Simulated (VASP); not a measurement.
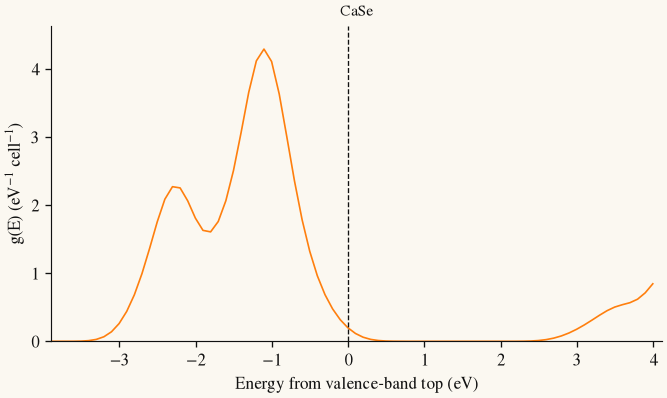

Density of states. Energies are counted from the top of the valence band. The DOS curve is built from the levels of the k mesh with Gaussians 0.55 eV wide, which also blur the band edges; ripples of that width can come from the mesh.

Calculation on rocksalt CaSe, space group Fm-3m (No. 225), 2 atoms in the primitive cell; cubic a = 5.877 Å.

Method: TB-mBJ, VASP PAW PBE potentials, release 64 (Ca_sv, Se), no spin polarisation, no spin-orbit coupling, 8×8×8 k mesh, 520 eV cutoff, Gaussian smearing of 0.03 eV (VASP 6.6.1).

### Metal or insulator, going by the density of states?

There is a gap; over the k points computed it is 2.82 eV (indirect; the smallest direct gap on the k mesh is 3.67 eV).

### Where is the tallest peak of the filled states in the window?

Within the window shown, the tallest peak of the filled states lies 1.1 eV under the valence-band top, at about 4.3 states per eV and cell.

The PAW data sets were made with another functional. Spin-orbit coupling is left out, which matters for Se. This is a model potential built to give gaps, with no total energy. The cell was derived from a database entry in an earlier step, so it needn't be the measured one.

Cost: the TB-mBJ band structure behind this (2 atoms in its input) took 77 s on one MPI rank of Intel Xeon Platinum 8559C (Emerald Rapids). Command: `mpirun -np 1 vasp_std > vasp.out`. The host was shared with other jobs.
